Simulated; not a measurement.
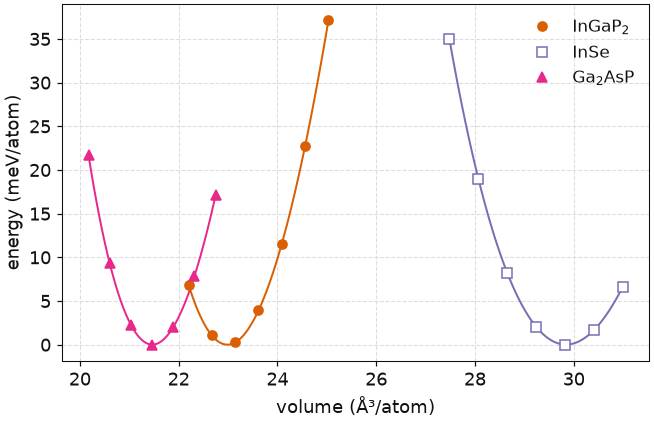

**Figure.** Energy against volume, with one curve for each compound, for Ga₂AsP, InGaP₂ and InSe (all in space group R3m (No. 160)).

The fitted equilibrium volumes, smallest first, are Ga₂AsP 21.466, InGaP₂ 22.986, InSe 29.842 Å³/atom. The fitted bulk moduli, smallest first, are InSe 51.4, InGaP₂ 76.5, Ga₂AsP 79.7 GPa.

How it was computed, with an electronic-structure code: plane-wave DFT, no spin polarisation; energies at scaled volumes of the given cell, shape and fractions fixed, counted from the fit's minimum, third-order Birch-Murnaghan fit. Level: r2SCAN.

- k mesh: 8×8×8
- occupations: Fermi–Dirac
- smearing width: 0.05 eV
- potentials: built-in PAW
- wave cutoff: 500 eV
- density cutoff: 2000 eV

Note: the atomic fractions, and in a volume scan the shape, are frozen while scaling, which makes layered, chain and framework solids too stiff.

Run times: 3 timed runs behind this (r2SCAN equation of state; inputs of 4 atoms) took 91 s to 2.3 min of wall time each, on 1 to 2 threads of Intel Xeon Platinum 8581C (Emerald Rapids) or Intel Xeon at 2.3 GHz. The hosts were shared, so the times are rough. The program was a development build.
